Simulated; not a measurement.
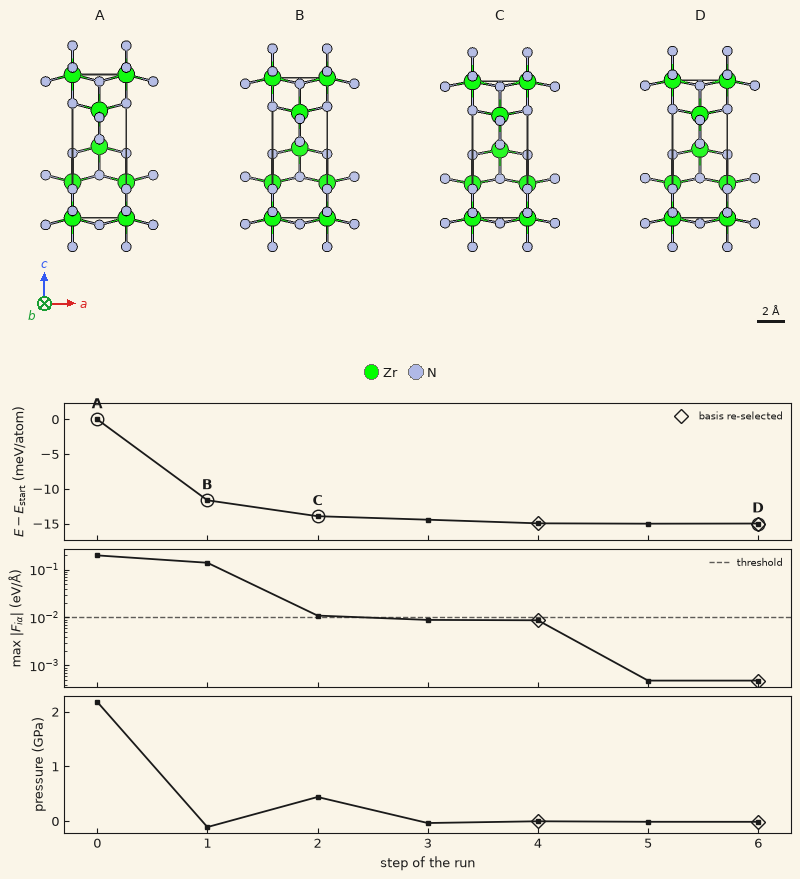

Frames of a relaxation of a crystal of ZrN2 (a generated structure, set up in I4_1/amd), marked on the history of the run. The picture is a ball-and-stick view of the conventional cell (2 times the calculation's cell), seen along the b axis. Lengths and directions refer to the drawn axes.

Case: O → N on all its sites, cell and atoms relaxed.

These are results of an electronic-structure code, DFT PBE, scalar-relativistic, plane waves, PAW, not measurements. Set-up: plane-wave cutoff 420 eV; k-point mesh 12 × 12 × 12; occupations gaussian; smearing width 0.1 eV; no spin polarisation; cell and atoms relaxed; force threshold 0.01 eV/Å; at most 60 steps.

### Describe the path.

The largest moves relative to the cell, 0.098 Å, are those of N atoms. Zr stays in place. The volume changes by +0.1 %, with a = b 4.115 → 4.200 Å (+2.1 %), c 10.985 → 10.555 Å (−3.9 %). Near-neighbour distances that change, for instance: Zr–Zr 3.432 → 3.373 Å, N–Zr 2.126 → 2.141 Å, N–Zr 2.210 → 2.222 Å. Bond angles that change, for instance: N–Zr–N 150.8° → 157.5°, Zr–N–Zr 150.8° → 157.5°, N–Zr–N 104.6° → 101.2°. The space group stays I4_1/amd (No. 141). The energy falls by 15.0 meV per atom in 4 accepted moves (6 points after the start). Largest force component: 0.2 eV/Å at the start, 0.00048 eV/Å at the end. The pressure goes from 2.18 to −0.01 GPa. At 2 points the geometry stayed and the basis and grid were re-selected for the new cell (energy shift of 0.5 meV per atom at most each time). Energy changes below include the shifts from bases selected anew. From step 0 to 1: N atoms move most (0.05 Å), volume +0.9 %, energy −11.6 meV per atom. From step 1 to 2: N atoms move most (0.06 Å), volume −1.3 %, energy −2.3 meV per atom. From step 2 to 6: N atoms move most (0.02 Å), volume +0.6 %, energy −1.1 meV per atom.

```json
{"step": "0", "E − E(0), meV/atom": "0.00", "largest force component, eV/Å": "0.1974", "pressure, GPa": "2.18", "volume, Å³/atom": "15.504", "note": ""}
{"step": "1", "E − E(0), meV/atom": "-11.62", "largest force component, eV/Å": "0.1386", "pressure, GPa": "-0.11", "volume, Å³/atom": "15.636", "note": ""}
{"step": "2", "E − E(0), meV/atom": "-13.90", "largest force component, eV/Å": "0.0110", "pressure, GPa": "0.44", "volume, Å³/atom": "15.427", "note": ""}
{"step": "3", "E − E(0), meV/atom": "-14.40", "largest force component, eV/Å": "0.0089", "pressure, GPa": "-0.03", "volume, Å³/atom": "15.529", "note": ""}
{"step": "4", "E − E(0), meV/atom": "-14.93", "largest force component, eV/Å": "0.0088", "pressure, GPa": "0.00", "volume, Å³/atom": "15.529", "note": "same geometry, new basis"}
{"step": "5", "E − E(0), meV/atom": "-14.98", "largest force component, eV/Å": "0.0005", "pressure, GPa": "-0.01", "volume, Å³/atom": "15.520", "note": ""}
{"step": "6", "E − E(0), meV/atom": "-14.95", "largest force component, eV/Å": "0.0005", "pressure, GPa": "-0.01", "volume, Å³/atom": "15.520", "note": "same geometry, new basis"}
```

Run time: the PBE cell relaxation behind this (6 atoms in its input) took 2.8 min of wall time on one thread of Intel Xeon Platinum 8259CL (Skylake/Cascade Lake), with a peak memory of 0.67 GiB. Launch command: `dft run input.yaml --threads 1 --pin off --max-ram 2560MiB --backend cpu --events-out ev --progress --plain --runs-dir out`. The host was shared, and the program was a development build.
